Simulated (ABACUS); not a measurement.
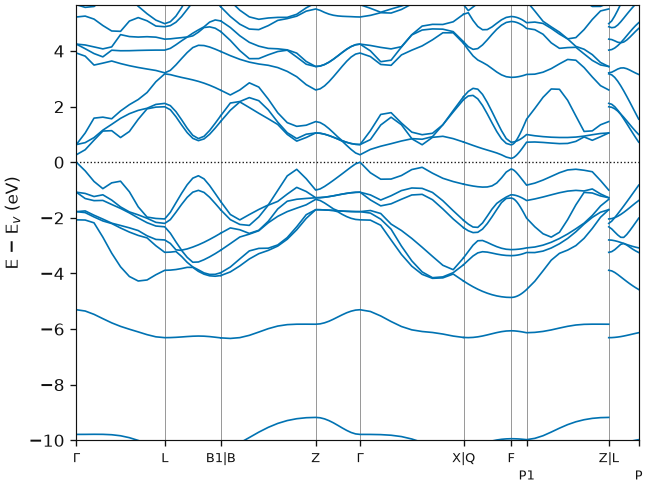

Band structure. Energies are counted from the top of the valence band.

Calculation on TlBiTe₂, space group R-3m, 4 atoms in the primitive cell; a = 4.527 Å, c = 23.118 Å (hexagonal axes).

ABACUS; LDA, PseudoDojo NC SR 0.4.1 LDA stringent, no spin polarisation, no spin-orbit coupling, 1401 eV cutoff, Fermi-Dirac smearing of 0.05 eV.

Is there a gap? Give its size, its kind and where the band edges lie.

Answer. The material is gapped. The gap along this path is 0.14 eV and indirect, from the valence-band top at Γ to the conduction-band bottom at F; the smallest direct gap is 0.27 eV, at Γ.

What are the direct gaps at Z, F and L?

Answer. The direct gaps are 2.05 eV at Z, 0.39 eV at F and 4.03 eV at L.

The density is read from an earlier self-consistent run, whose mesh may be coarse. The cell's inner coordinates are idealised or old. Spin-orbit coupling is left out, which matters for Bi, Tl and Te. With spin-orbit coupling the bands at Γ invert, which makes this a topological insulator. In reduced coordinates of the cell that was run, L is (0.5, 0, 0), B1 is (0.5, 0.186, −0.186), B is (0.814, 0.5, 0.186), Z is (0.5, 0.5, 0.5), X is (0.343, 0, −0.343), Q is (0.657, 0.343, 0), F is (0.5, 0.5, 0), P1 is (0.657, 0.657, 0.186) and P is (0.814, 0.343, 0.343).

A run of the ABACUS calculation behind this (4 atoms in its input, one SCF iteration) took 5.4 min (wall time) on 4 MPI ranks of Intel Xeon Platinum 8375C (Ice Lake). Launch command: `OMP_NUM_THREADS=1 mpirun -np 4 abacus > log`. The host was shared with other jobs.
